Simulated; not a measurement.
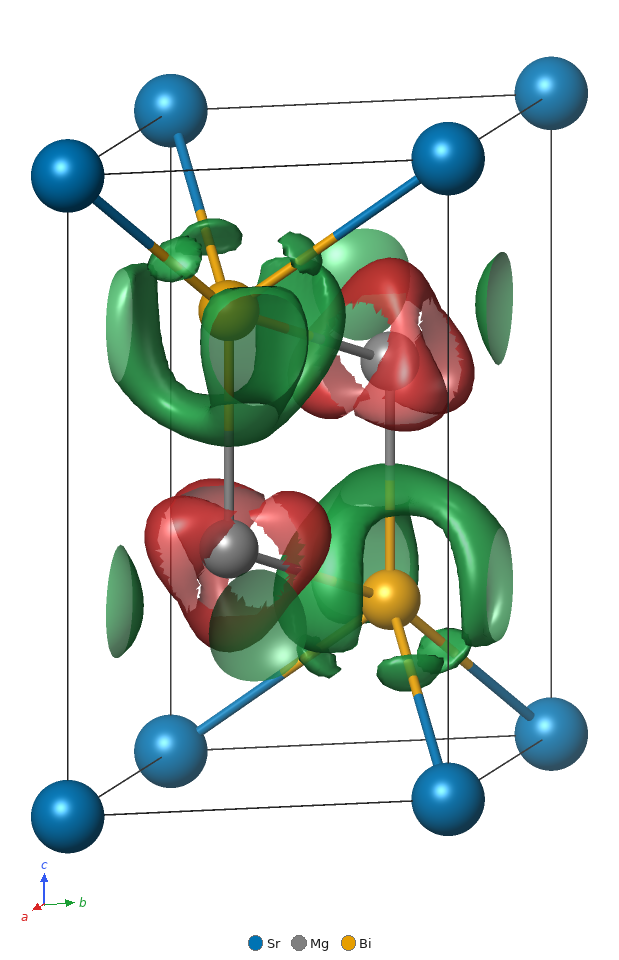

Figure. SrMg2Bi2. Density of the crystal less the sum of free-atom densities: green surfaces at +0.03 and red ones at −0.03 e/Å³, in the conventional cell seen slightly off an axis (the regions close to the nuclei are left out). Cores are masked to 1.0 Å (Sr), 0.9 Å (Mg) and 0.9 Å (Bi).

Space group P-3m1. The cell comes from a database of computed structures, not from a measurement.

These are results of DFT PBE, scalar-relativistic, plane waves, PAW, not measurements.

In a PAW calculation such maps are meaningful between the atoms, not at the nuclei.

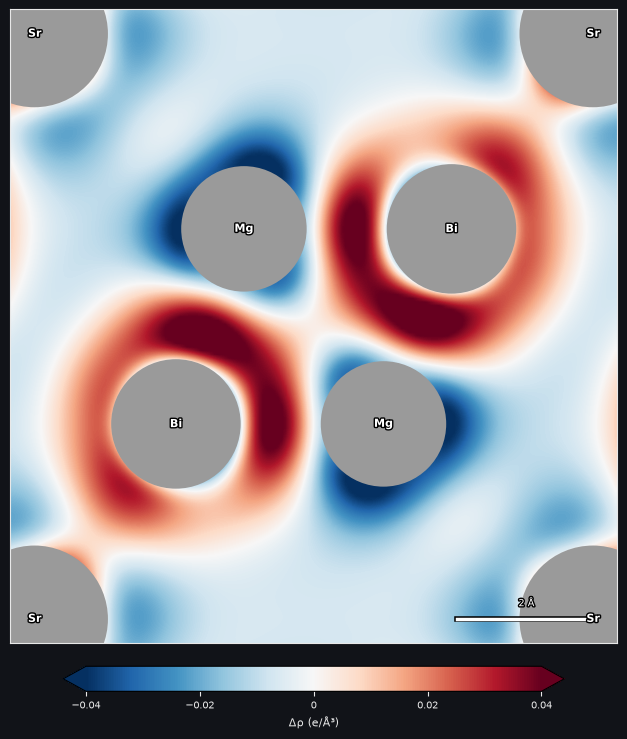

Second picture: a map on the (110) plane of the conventional cell, with grey discs over the atomic cores.

Describe the bonding charge.

Bi–Mg (2.95 Å): Δρ is +0.05 e/Å³ at the midpoint.
- Mg–Mg (3.43 Å): Δρ is about zero at the midpoint.
- Bi–Sr (3.44 Å): Δρ is +0.017 e/Å³ at the midpoint.
- Over the whole cell, outside the masked cores, the largest gain, 0.05 e/Å³, lies 1.3 Å from a bismuth nucleus and 1.7 Å from a magnesium one, and the largest loss lies at the edge of the masked core of Mg.
- The rearranged charge, half the integral of |Δρ|, is about 0.22 e an atom.
- Bader charges: Sr +1.35, Mg +1.42 and Bi −2.10 e.

The run behind this (5 atoms in its input) took 40 s of wall time on 2 threads of Arm Neoverse N1, with a peak memory of 0.52 GiB. Command: `dft run input.yaml --threads 2 --pin off --max-ram 4096MiB --backend cpu --events-out ev --progress --plain --runs-dir out`. The host was shared with other jobs. The program was a development build.
